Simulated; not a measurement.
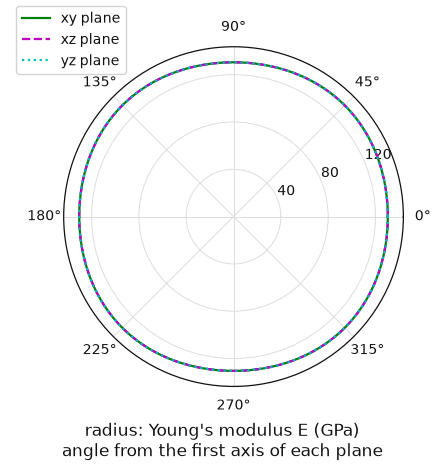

Plotted: Young's modulus as a function of direction in the xy, xz and yz planes.

Method: all-electron LAPW DFT, no spin polarisation; elastic constants in Voigt order on the axes of the given cell. Level: PBE.

For which of these solids was it computed?
A. YN, Fm-3m (No. 225), 14.5 Å³/atom
B. ZrSe₂, P-3m1 (No. 164), 25.8 Å³/atom
C. MgS, Fm-3m (No. 225), 17.6 Å³/atom

Answer. C, MgS: E along x, y, z: 130, 130, 130 GPa. The others give: ZrSe₂, E along x, y, z: 99.8, 99.8, 29.7 GPa; YN, E along x, y, z: 306, 306, 306 GPa.

For YN, limits of the calculation: cell stressed by over 3 GPa.

Time and hardware: 3 timed runs behind this (PBE elastic-constant) took 18 s to 9.8 min of wall time each, on 1 to 2 threads of various Arm Neoverse and Intel Xeon processors. Shared hosts; development build.
